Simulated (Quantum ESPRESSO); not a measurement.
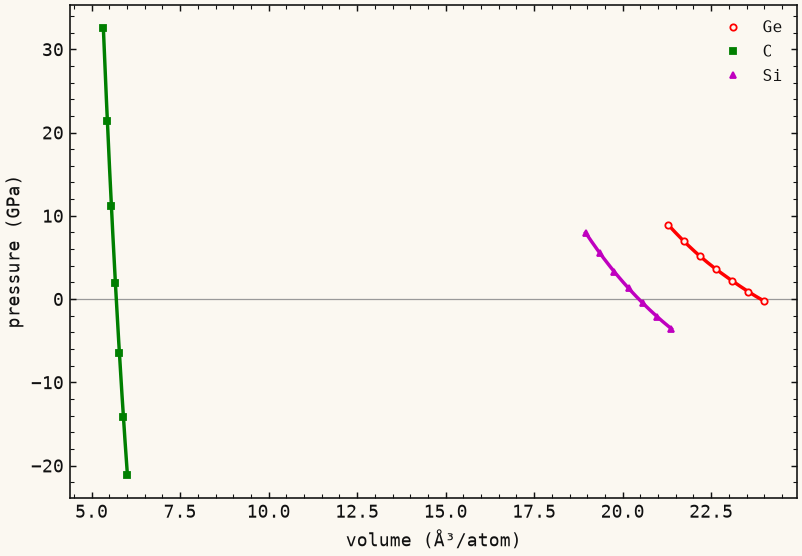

The picture above shows the pressure against volume, with one curve for each element, for C, Ge and Si (all in space group Fd-3m (No. 227)).

How it was computed, with Quantum ESPRESSO 7.5: plane-wave DFT, no spin polarisation; energies at scaled volumes of the given cell, shape and fractions fixed, counted from the fit's minimum, third-order Birch-Murnaghan fit. Level: PBE.

```tsv
setting	value
occupations	Fermi–Dirac
smearing width	0.05 eV
potentials	SSSP 1.3 efficiency PBE
wave cutoff	748.3 eV
density cutoff	5987 eV
```

Settings that differ: Ge: k mesh 8×8×8; C: k mesh 13×13×13; Si: k mesh 8×8×8.

Tabulate the plotted points.

Ge:
```
volume (Å³/atom)  pressure (GPa)
           21.28            8.94
           21.73            6.93
           22.19            5.14
           22.64            3.58
           23.09            2.19
           23.54            0.90
           24.00           -0.25
```

C:
```
volume (Å³/atom)  pressure (GPa)
          5.3315           32.60
          5.4450           21.40
          5.5584           11.22
          5.6718            1.94
          5.7853           -6.49
          5.8987          -14.18
          6.0122          -21.17
```

Si:
```
volume (Å³/atom)  pressure (GPa)
           18.95            7.95
           19.36            5.50
           19.76            3.29
           20.16            1.30
           20.57           -0.49
           20.97           -2.11
           21.37           -3.56
```

Run times: 3 timed runs behind this (PBE equation of state; inputs of 2 atoms) took 40 s to 2.5 min of wall time each, on one thread of various Arm Neoverse and Intel Xeon processors. Launch command: `OMP_NUM_THREADS=1 pw.x -in pw.in > pw.out`. The hosts were shared with other jobs.
